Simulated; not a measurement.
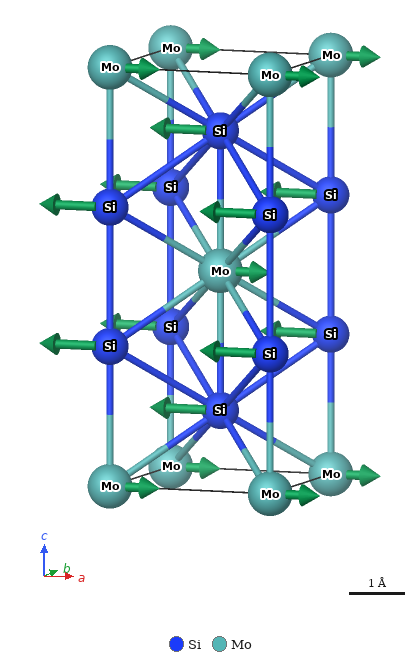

Lattice vibrations of crystalline Si2Mo relaxed at 22 GPa, at the zone centre. The optical levels lie at 317 (×2), 366, 378 (×2), 475 cm⁻¹. One mode is drawn. The green arrows are the displacements of the atoms (eigenvector over the root of the mass), of arbitrary overall length and sign. A ball-and-stick model of the conventional cell (2 times the calculation's cell), seen slightly off an axis. Lengths and directions refer to the drawn axes.

Level of theory: DFT PBE, scalar-relativistic, plane waves, PAW. Set-up: plane-wave cutoff 420 eV; k-point mesh 18 × 18 × 18; occupations fermi dirac; smearing width 0.15 eV; target pressure 22 GPa; no spin polarisation.

The frequencies depend somewhat on the k-mesh and the smearing.

### Which of these frequencies is the drawn mode's?

The level at 317 cm⁻¹. This is the E_u mode (doubly degenerate; one member of the set is drawn), the lowest optical level, infrared-active by symmetry. The Si sublattice moves against the Mo sublattice, along a; the kinetic energy is shared as Si 63 %, Mo 37 %. In this calculation the crystal has no gap, so free carriers would screen its infrared response.

The PBE phonon run behind this took 3.2 min (wall time) on one thread of Intel Xeon Platinum 8488C (Sapphire Rapids), with a peak memory of 1.8 GiB. The command was `dft run input.yaml --threads 1 --pin off --max-ram 3072MiB --backend cpu --events-out ev --progress --plain --runs-dir out`. The host was shared, and the program was a development build.
